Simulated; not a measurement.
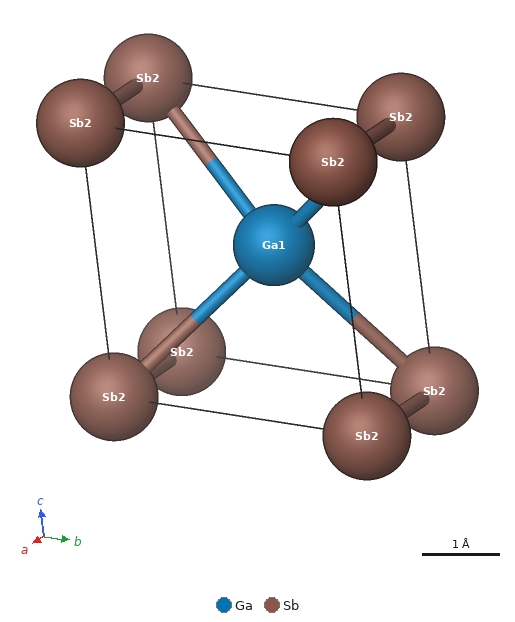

Figure 1. The input geometry of the first run (ball-and-stick view of the reduced cell, seen slightly off an axis; atoms are numbered from 1 in the order of the input).

# What a change does: single-point calculation on GaSb

System: GaSb (2 atoms in the cell).
Method of the first run: DFT PBE, scalar-relativistic, plane waves, PAW, no spin polarisation.

The structure derives from a Materials Project entry. Text and figures count atoms from 1; the logs count them from 0 in places.

**Input file, the first run**
```yaml
crystal:
  lattice:
    - [-2.7915515732, 2.7967968319, 1.5783600199]
    - [2.8031324321, -2.7801426314, 1.5694854167]
    - [2.7497388015, 2.7383298597, -1.549227461]
  atoms:
    - { symbol: Ga, position: [0.2490528827, 0.7497146728, 0.5011035134] }
    - { symbol: Sb, position: [0.0009471173, 0.0002853272, -0.0011035134] }
basis:
  ecutwfc: 420
kpoints:
  mp_grid: { grid: [12, 12, 12] }
hamiltonian:
  xc: pbe
scf:
  occupations: { method: gaussian, width: 0.15 }
output:
  forces: true
  stress: true
  eigenvalues: true
```

Launched with:
```bash
dft run input.yaml --threads 2 --pin off --max-ram 5120MiB --backend cpu --events-out ev --progress --plain --runs-dir out
```

Hardware: 2 threads of AMD EPYC (Zen 5), 32 GiB of memory available, shared host.

**Output, shortened to warnings, some set-up lines, iterations and results (the first run)**
```
Basis set: ecut = 420 eV, 935 PW (Γ), exchange–correlation on 60×60×60 points (8 copies of the dense FFT grid, shifted against one another)
Symmetry: 1 space group operations
k-points: 868 of 1728 (time reversal used)
Initial density: superposition of atomic densities (neutral atoms: chi_scale 0, normalization atom), corrected by the library's trained network
[...]
SCF iter   1: F=—  HF=-10267.455434 eV  |F-HF|=—  |Δ(HF+E_count)|=         —  Δρ=1.46e-3  dr2=1.01e-3  ethr=1.77e-3  ⟨swp⟩=5.1  Hψ=74439  notcnv=0
SCF iter   2: F=—  HF=-10267.454526 eV  |F-HF|=—  |Δ(HF+E_count)|=   9.08e-4  Δρ=9.47e-4  dr2=5.01e-4  ethr=3.59e-6  ⟨swp⟩=2.0  Hψ=31459  notcnv=0
SCF iter   3: F=—  HF=-10267.454550 eV  |F-HF|=—  |Δ(HF+E_count)|=   2.42e-5  Δρ=5.00e-4  dr2=6.95e-5  ethr=1.79e-6  ⟨swp⟩=2.0  Hψ=27703  notcnv=0
SCF iter   4: F=—  HF=-10267.454498 eV  |F-HF|=—  |Δ(HF+E_count)|=   5.24e-5  Δρ=2.28e-4  dr2=1.43e-5  ethr=2.48e-7  ⟨swp⟩=2.0  Hψ=23350  notcnv=0
SCF iter   5: F=—  HF=-10267.454493 eV  |F-HF|=—  |Δ(HF+E_count)|=   5.16e-6  Δρ=1.40e-4  dr2=5.05e-6  ethr=5.10e-8  ⟨swp⟩=2.2  Hψ=25664  notcnv=0
SCF iter   6: F=—  HF=-10267.454490 eV  |F-HF|=—  |Δ(HF+E_count)|=   2.82e-6  Δρ=1.85e-5  dr2=1.47e-7  ethr=1.80e-8  ⟨swp⟩=2.0  Hψ=27705  notcnv=0
SCF iter   7: F=-10267.454490 eV  HF=-10267.454490 eV  |F-HF|=2.01e-8  |Δ(HF+E_count)|=   4.23e-8  Δρ=9.07e-6  dr2=2.22e-8  ethr=3.57e-10  ⟨swp⟩=5.6  Hψ=66226  notcnv=0
SCF 1 converged in 7 iterations: F = -10267.454490 eV  dr2 = 2.22e-8
SCF converged after 7 iterations
Free energy (F): -10267.454490 eV
Harris-Foulkes:  -10267.454490 eV  (|F-HF|=2.01e-8)
Internal energy: -10267.445935 eV  (E = F + TS)
E sigma→0 (E₀):  -10267.450212 eV
Entropy (-TS):   -0.008555 eV (-4.278 meV/atom)
Fermi energy:    9.913984 eV
--- Per-component energies (eV) ---
  E_band       = -199.201168
  E_kinetic    = 321.263494
  E_local      = -3366.210866  (includes V_loc(G=0)·N_el)
  E_nonlocal   = 784.971383
  E_hartree    = 1558.177064
  E_xc         = -207.478989
  E_vxc        = -153.983144  (∫ρ·V_xc dr)
  E_paw        = -6561.752096  (= ΣΔE_a)
  E_vpaw       = -901.605167  (= ΣTr[D̂ρ^β])
  E_aug_tail   = -0.000117  (compensation charges beyond the density's cutoff)
  E_ewald      = -2796.415808
  E_smearing   = -0.008555  (= −TS)
  E_closure    = -0.000000  (closes the sum)
  Σ components = -10267.454490   (vs F -10267.454490, Δ=0.00e0)
--- Forces (eV/Å), atoms counted from 1 ---
  atom   1  Ga    -0.04132791     0.01164316    -0.00497210
  atom   2  Sb     0.04132937    -0.01164395     0.00497251
  max |Σ_I F_I| component: 1.46e-6 eV/Å
--- Stress (GPa, compression-positive) ---
        0.054231       0.588976      -0.229676
        0.588976       0.294268      -0.230363
       -0.229676      -0.230363      -0.292345
  P = ⅓ Tr σ = 0.0187 GPa (0.187 kbar)
```

For the second run the input was changed thus:
```diff
-  ecutwfc: 420
+  ecutwfc: "400 eV"
```

Predict how the results change.

The free energy of the second run is 0.39 meV per atom higher, which measures how much it depends on this numerical setting. More plane waves can only lower the energy of a fixed Hamiltonian, so the higher cutoff gives the lower value. The number of SCF iterations is the same. The plane waves at Γ go from 935 to 863.

**Output, shortened to warnings, some set-up lines, iterations and results (the second run)**
```
Warning: basis.ecutwfc = 400 eV is below the records' recommended 420 eV, and the density's cutoff is lower with it unless basis.ecutrho_ratio is high enough to keep the records' density cutoff: compare with a run at a higher cutoff
Basis set: ecut = 400 eV, 863 PW (Γ), exchange–correlation on 60×60×60 points (8 copies of the dense FFT grid, shifted against one another)
Symmetry: 1 space group operations
k-points: 868 of 1728 (time reversal used)
Initial density: superposition of atomic densities (neutral atoms: chi_scale 0, normalization atom), corrected by the library's trained network
[...]
SCF iter   1: F=—  HF=-10267.454643 eV  |F-HF|=—  |Δ(HF+E_count)|=         —  Δρ=1.47e-3  dr2=1.00e-3  ethr=1.77e-3  ⟨swp⟩=5.1  Hψ=74249  notcnv=0
SCF iter   2: F=—  HF=-10267.453740 eV  |F-HF|=—  |Δ(HF+E_count)|=   9.02e-4  Δρ=9.53e-4  dr2=5.04e-4  ethr=3.59e-6  ⟨swp⟩=2.0  Hψ=31515  notcnv=0
SCF iter   3: F=—  HF=-10267.453751 eV  |F-HF|=—  |Δ(HF+E_count)|=   1.02e-5  Δρ=4.62e-4  dr2=6.95e-5  ethr=1.80e-6  ⟨swp⟩=2.0  Hψ=27701  notcnv=0
SCF iter   4: F=—  HF=-10267.453713 eV  |F-HF|=—  |Δ(HF+E_count)|=   3.76e-5  Δρ=2.25e-4  dr2=1.40e-5  ethr=2.48e-7  ⟨swp⟩=2.0  Hψ=23361  notcnv=0
SCF iter   5: F=—  HF=-10267.453706 eV  |F-HF|=—  |Δ(HF+E_count)|=   6.99e-6  Δρ=1.40e-4  dr2=5.03e-6  ethr=4.99e-8  ⟨swp⟩=2.2  Hψ=25669  notcnv=0
SCF iter   6: F=—  HF=-10267.453703 eV  |F-HF|=—  |Δ(HF+E_count)|=   2.70e-6  Δρ=1.73e-5  dr2=1.35e-7  ethr=1.80e-8  ⟨swp⟩=2.0  Hψ=27704  notcnv=0
SCF iter   7: F=-10267.453703 eV  HF=-10267.453703 eV  |F-HF|=1.61e-8  |Δ(HF+E_count)|=   4.44e-8  Δρ=8.53e-6  dr2=1.96e-8  ethr=3.57e-10  ⟨swp⟩=5.4  Hψ=62427  notcnv=0
SCF 1 converged in 7 iterations: F = -10267.453703 eV  dr2 = 1.96e-8
SCF converged after 7 iterations
Free energy (F): -10267.453703 eV
Harris-Foulkes:  -10267.453703 eV  (|F-HF|=1.61e-8)
Internal energy: -10267.445148 eV  (E = F + TS)
E sigma→0 (E₀):  -10267.449426 eV
Entropy (-TS):   -0.008556 eV (-4.278 meV/atom)
Fermi energy:    9.914089 eV
--- Per-component energies (eV) ---
  E_band       = -199.183395
  E_kinetic    = 321.275675
  E_local      = -3366.171612  (includes V_loc(G=0)·N_el)
  E_nonlocal   = 784.906080
  E_hartree    = 1558.140085
  E_xc         = -207.483395
  E_vxc        = -153.988668  (∫ρ·V_xc dr)
  E_paw        = -6561.696240  (= ΣΔE_a)
  E_vpaw       = -901.493505  (= ΣTr[D̂ρ^β])
  E_aug_tail   = 0.000068  (compensation charges beyond the density's cutoff)
  E_ewald      = -2796.415808
  E_smearing   = -0.008556  (= −TS)
  E_closure    = 0.000000  (closes the sum)
  Σ components = -10267.453703   (vs F -10267.453703, Δ=0.00e0)
--- Forces (eV/Å), atoms counted from 1 ---
  atom   1  Ga    -0.04134828     0.01166875    -0.00498297
  atom   2  Sb     0.04134947    -0.01166935     0.00498331
  max |Σ_I F_I| component: 1.18e-6 eV/Å
--- Stress (GPa, compression-positive) ---
        0.054092       0.588887      -0.229791
        0.588887       0.294143      -0.230347
       -0.229791      -0.230347      -0.291414
  P = ⅓ Tr σ = 0.0189 GPa (0.189 kbar)
```

**The two runs side by side**

```tsv
quantity	the first run	the second run
outcome	converged	converged
free energy per atom (eV)	−5133.7272	−5133.7269
energy per atom, smearing taken to zero (eV)	−5133.7251	−5133.7247
gap on the mesh (eV)	0.00	0.00
pressure (GPa)	0.02	0.02
largest force (eV/Å)	0.043	0.043
SCF iterations	7	7
irreducible k-points	868	868
plane waves at Γ	935	863
wall time (shared host)	9.8 s	9.1 s
```

For the second run: These settings are looser than, or depart from, a standard set-up, so the numbers are not reference values for this system. Warnings: the cutoff is below the recommended one.
